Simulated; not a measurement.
System: La₈MgCd₄Ni₇ (cell with a defect).

Input

```
crystal:
  lattice:
    - [8.1505118978, 0.0, 0.0]
    - [-2.0376279744, -7.4246480771, -3.8644602002]
    - [-2.0376279744, 7.4246480771, -3.8644602002]
  atoms:
    - { symbol: Cd, position: [0.75, 0.5, 0.5] }
    - { symbol: Cd, position: [0.4967024331, -0.0046553857, -0.0010930122] }
    - { symbol: Cd, position: [0.25, 0.5, 0.5] }
    - { symbol: Cd, position: [0.0, 0.0, 0.0] }
    - { symbol: La, position: [0.375, 0.3894717052, 0.1105282948] }
    - { symbol: La, position: [0.125, 0.8894717052, 0.6105282948] }
    - { symbol: La, position: [0.875, 0.3894717052, 0.1105282948] }
    - { symbol: La, position: [0.625, 0.8894717052, 0.6105282948] }
    - { symbol: La, position: [0.3640430548, 0.1000631132, 0.3835820518] }
    - { symbol: La, position: [0.1294877997, 0.6104057793, 0.8872244053] }
    - { symbol: La, position: [0.8781506105, 0.1101723676, 0.3909603457] }
    - { symbol: La, position: [0.6277075987, 0.6055193861, 0.8882723272] }
    - { symbol: Mg, position: [0.5007955029, 0.7974051007, 0.1955841245] }
    - { symbol: Ni, position: [0.25, 0.3003716316, 0.6996283684] }
    - { symbol: Ni, position: [0.0, 0.8003716316, 0.1996283684] }
    - { symbol: Ni, position: [0.75, 0.3003716316, 0.6996283684] }
    - { symbol: Ni, position: [0.5, 0.1996283684, 0.8003716316] }
    - { symbol: Ni, position: [0.2489461755, 0.6992916466, 0.2938720606] }
    - { symbol: Ni, position: [0.0, 0.1996283684, 0.8003716316] }
    - { symbol: Ni, position: [0.7560629355, 0.7005346976, 0.3109659712] }
basis:
  ecutwfc: 420
  xc_grid: 2
kpoints:
  mp_grid: { grid: [3, 3, 3], shift: [0.0, 0.0, 0.0] }
hamiltonian:
  xc: pbe
scf:
  occupations: { method: gaussian, width: 0.05 }
output:
  forces: true
  stress: false
  eigenvalues: true
  write_density: true
  write_potential: true
  elf: true
  volumetric_format: npy
relax:
  adjacent_minimum: "off"
  f_tol: 0.03
  max_steps: 40
```

Run with:

```sh
dft run input.yaml --threads 8 --pin off --max-ram 14336MiB --backend cpu --events-out ev --progress --plain --runs-dir out
```

The fields are those of the run's last geometry, not of the input's.

Computed without spin polarisation.

Theory: DFT PBE, scalar-relativistic, plane waves, PAW.

Q: What can the converged valence pseudo-density and electron localisation function tell about the bonding?

A: Ni–Ni (2.46 Å): ρ is about 0.34 e/Å³ halfway; the ELF is about 0.25 at the midpoint; no localised pair shows between them.
Mg–Ni (2.57 Å): ρ at the midpoint is about 0.24 e/Å³; the ELF is about 0.35 at the midpoint.
Cd–Ni (2.91 Å): the density is about 0.21 e/Å³ at the midpoint; the ELF is about 0.30 at the midpoint.
Mg–Cd (2.96 Å): ρ at the midpoint is about 0.18 e/Å³, with its minimum of 0.15 e/Å³ about 1.1 Å from Mg; the ELF is about 0.45 at the midpoint.

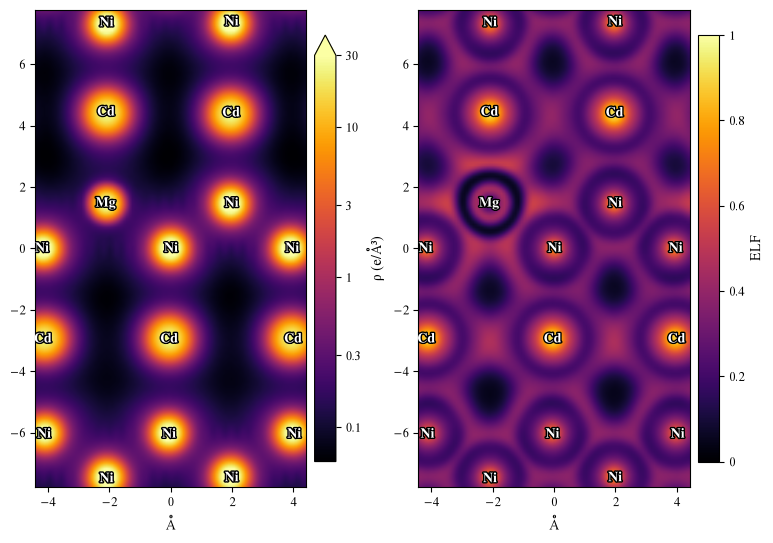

Computed valence pseudo-density and electron localisation function on the (011) plane of the calculation cell, in this order. 

The PBE relaxation behind this (20 atoms in its input) needed 3.1 min (wall time) on 8 threads of Arm Neoverse V2, with a peak memory of 3.7 GiB. The host was shared, and the program was a development build.
